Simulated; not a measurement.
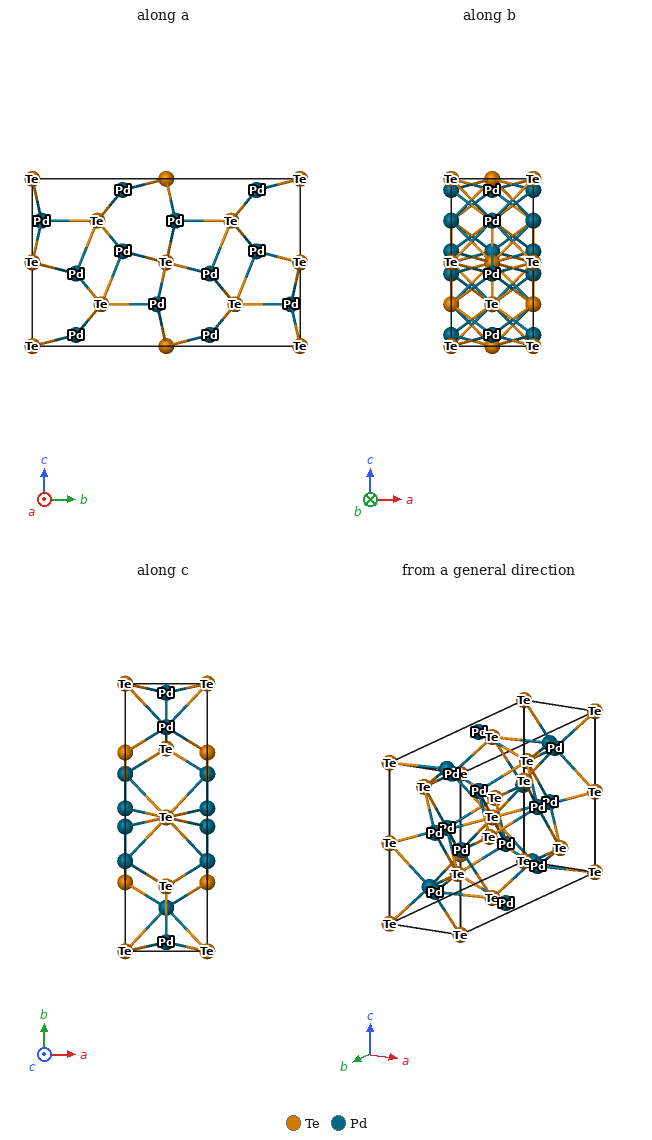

The image is a ball-and-stick drawing of a crystal, viewed along the a axis, along the b axis, along the c axis and from a general direction. The edges of the conventional unit cell are marked.

The cell measures a = 3.932 Å, b = 12.819 Å, c = 8.009 Å, α = 90.00°, β = 90.00°, γ = 90.00°.

**What is the formula unit?**

Te2Pd3. The cell holds 8 Te, 12 Pd, counting shared atoms by their share.

**What are the crystal system and the lattice centring?**

Base-centred orthorhombic.

**What space-group symmetry does the structure have?**

Cmcm (No. 63), with Te on 4a, Te on 4c, Pd on 4c and Pd on 8f.

**What is the coordination of Pd?**

Each Pd has five Te at about 2.7 to 2.9 Å. Some metal-metal contacts may not be counted.

The structure was taken from a structure listed in the Materials Project. What is shown is the relaxed result from DFT PBE, scalar-relativistic, plane waves, PAW.

Run time: the PBE cell relaxation behind this (10 atoms in its input) took 4 min of wall time on 4 threads of Arm Neoverse V2, with a peak memory of 1.9 GiB. The host was shared, and the program was a development build.
